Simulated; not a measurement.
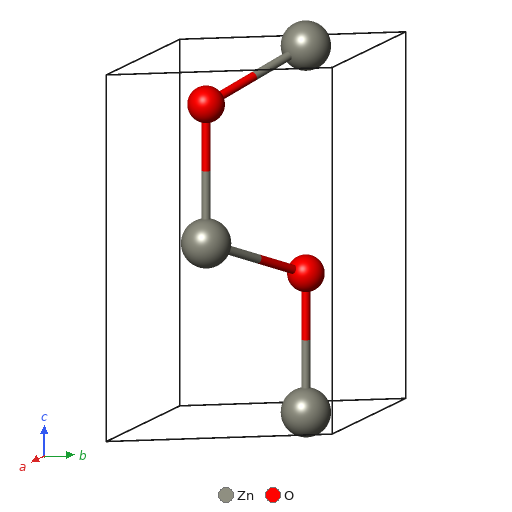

System: ZnO, space group P6_3mc (No. 186). The picture shows the conventional cell.

Starting cell:
```
CELL_PARAMETERS angstrom
3.25193 0.00000 0.00000
-1.62597 2.81626 0.00000
0.00000 0.00000 5.24743
ATOMIC_POSITIONS crystal
Zn 0.33333 0.66667 0.00151
Zn 0.66667 0.33333 0.50151
O 0.33333 0.66667 0.38059
O 0.66667 0.33333 0.88059
```

One of the inputs:
```
crystal:
  lattice:
    - [3.2527065717, 0.0, 0.0]
    - [-1.6263532858, 2.8169265221, 0.0]
    - [0.0, 0.0, 5.2449346432]
  atoms:
    - { symbol: Zn, position: [0.3333333333, 0.6666666667, 0.0014489168] }
    - { symbol: Zn, position: [0.6666666667, 0.3333333333, 0.5014489168] }
    - { symbol: O, position: [0.3333333333, 0.6666666667, 0.3806510832] }
    - { symbol: O, position: [0.6666666667, 0.3333333333, 0.8806510832] }
basis:
  ecutwfc: 420
  ecutrho_ratio: 4
kpoints:
  mp_grid: { grid: [8, 8, 6] }
hamiltonian:
  xc: pbe
  dispersion: d4
scf:
  occupations: { method: gaussian, width: 0.05 }
output:
  forces: true
  stress: true
  eigenvalues: true
relax:
  f_tol: 0.01
  max_steps: 40
  cell: { stress_tol: 0.1, fix: [volume] }
```

Command:
```bash
dft run input.yaml --threads 4 --pin off --max-ram 8192MiB --backend cpu --events-out ev --progress --plain --runs-dir out
```

Method: plane-wave density functional theory, PAW datasets, Gaussian smearing 0.05 eV: equation of state, the given zero-pressure cell scaled in volume with shape and atoms relaxed (as far as symmetry leaves them free). Level: PBE with D4, no spin polarisation. The state reached is without moments.

exact exchange fraction 0; fraction rule fixed; exchange screening 0 1/Å; wave cutoff 420 eV; k mesh 8×8×6.

V(given) is 12.01 Å³/atom.

What does the calculation give for the energy above the given cell against V/V(given)? The V/V(given) takes the values 0.96, 0.98, 1.00, 1.02, 1.04.

The energy above the given cell is 9.12 meV/atom at V/V(given) 0.96 and 7.33 meV/atom at 1.04; the lowest computed point is at V/V(given) 1.00 (0.00 meV/atom), and no other minimum shows among the points. The bulk modulus is 136 GPa. The bulk modulus pressure slope is 3.63. The gap on the k mesh is 0.78 eV.

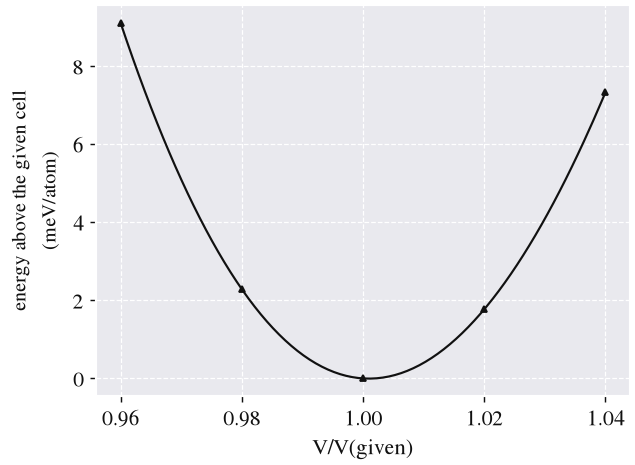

Time and hardware: 5 of the runs behind this (inputs of 4 atoms) took 2.5 to 3.4 s of wall time each (median 2.6 s), on 4 threads of Arm Neoverse V2. The hosts were shared, so the times are rough. The program was a development build.
